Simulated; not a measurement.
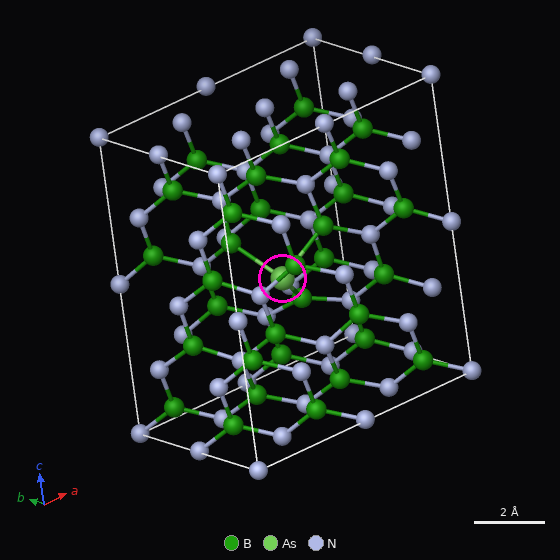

This ball-and-stick model is shown slightly off an axis. The supercell is drawn as a box. The host is BN, in a cell of 64 sites, and the cell is neutral. A ring marks the defect's site.

> What defect is present?

Arsenic on a nitrogen site (a substitutional impurity). It is bonded to three B in a trigonal pyramidal arrangement at about 1.9 Å.

The atoms were relaxed in the host's cell with DFT PBE+D3(BJ), scalar-relativistic, plane waves, PAW.

The PBE+D3(BJ) relaxation behind this (64 atoms in its input) took 45 s of wall time on 4 threads of Arm Neoverse V1, with a peak memory of 0.72 GiB. The machine was shared with other jobs. The program was a development build.
